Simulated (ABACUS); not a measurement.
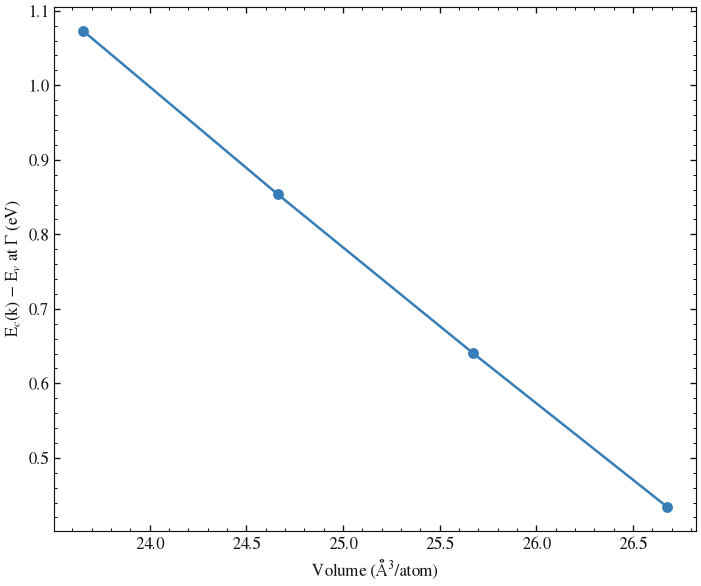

Lowest conduction level at Γ, counted from the valence-band top at Γ.

System: zincblende InP, space group F-43m, 2 atoms in the primitive cell. The cell is scaled uniformly. Level of theory: revTPSS, SG15 ONCV 1.2 PBE, no spin polarisation, no spin-orbit coupling, 5×5×5 k mesh, 1116 eV cutoff, Fermi-Dirac smearing of 0.05 eV; code ABACUS 3.10.1.

Q: How does this level move from 23.66 Å³/atom to 26.68 Å³/atom?

A: Γ falls by 0.64 eV.

Q: What is the deformation potential dE/d ln V?

A: A straight line against ln V has a slope of −5.3 eV at Γ.

The values:
| volume | Γ (eV) |
| --- | --- |
| 23.66 Å³/atom | 1.07 |
| 24.66 Å³/atom | 0.85 |
| 25.67 Å³/atom | 0.64 |
| 26.68 Å³/atom | 0.43 |

The potentials were made for another functional. Spin-orbit coupling is left out, which matters for In. LDA, GGA and most meta-GGA functionals understate gaps.

Cost: 4 timed runs behind this (revTPSS equation of state; inputs of 2 atoms) took 8.7 to 11 s of wall time each, on 4 MPI ranks of Intel Xeon 6975P-C (Granite Rapids). Launch command: `OMP_NUM_THREADS=1 mpirun -np 4 abacus > log`. The hosts were shared with other jobs.
